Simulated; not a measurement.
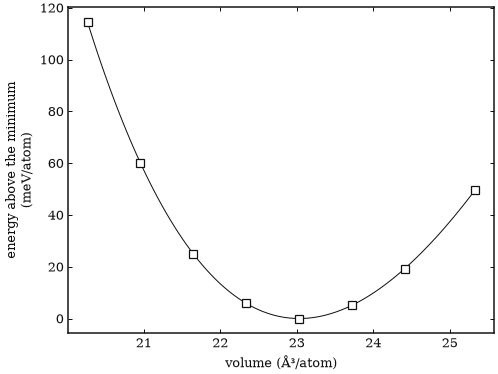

Figure. Energy above the minimum against volume for SnAu, space group P6_3/mmc (No. 194).

A third-order Birch–Murnaghan fit gives V0 = 23.03 Å³/atom, B0 = 84.4 GPa and B′ = 5.2. The energy above the minimum is 114.5 meV/atom at volume 20.264 Å³/atom and 49.6 meV/atom at 25.330 Å³/atom; the lowest computed point is at volume 23.027 Å³/atom (0.0 meV/atom), in a single well. The solid is metallic at every point.

Computed with an electronic-structure code: third-order Birch-Murnaghan fit to density functional energies at scaled volumes of the given relaxed cell, shape and atoms relaxed at each volume (as far as symmetry leaves them free); energies count from the fitted minimum; plane waves with PAW datasets, Γ-centred k mesh. Level: r2SCAN, no spin polarisation.

```csv
setting,value
wave cutoff,500 eV
k mesh,12×12×8
occupations,Gaussian
smearing width,0.1 eV
```

Cell as given: a = 4.355 Å, b = 4.355 Å, c = 5.607 Å, α = 90.00°, β = 90.00°, γ = 120.00°; 4 atoms.

Input of one of the runs behind the figure:
```
crystal:
  lattice:
    - [4.314, 0.0, 0.0]
    - [-2.157, 3.7360335919, 0.0]
    - [0.0, 0.0, 5.512]
  atoms:
    - { symbol: Sn, position: [0.3333333333, 0.6666666667, 0.25] }
    - { symbol: Sn, position: [0.6666666667, 0.3333333333, 0.75] }
    - { symbol: Au, position: [0.0, 0.0, 0.0] }
    - { symbol: Au, position: [0.0, 0.0, 0.5] }
basis:
  ecutwfc: 500
kpoints:
  mp_grid: { grid: [12, 12, 8] }
hamiltonian:
  xc: r2scan
scf:
  occupations: { method: gaussian, width: 0.1 }
output:
  forces: true
  stress: true
  eigenvalues: true
  write_density: true
  write_potential: true
  elf: true
  volumetric_format: npy
relax:
  adjacent_minimum: "off"
  f_tol: 0.005
  max_steps: 80
  cell: { stress_tol: 0.05 }
```

Command:
```bash
dft run input.yaml --threads 1 --pin off --max-ram 2560MiB --backend cpu --events-out ev --progress --plain --runs-dir out
```

Wall times with 4 atoms in the input, where recorded: r2SCAN fixed-volume relaxation (7 runs), 43 s to 2.8 min each; r2SCAN cell relaxation, 4.4 min. They ran on one thread of Arm Neoverse V1 or Intel Xeon 6975P-C (Granite Rapids). The times give a sense of scale, and aren't a controlled comparison. The hosts were shared with other jobs. The program was a development build.
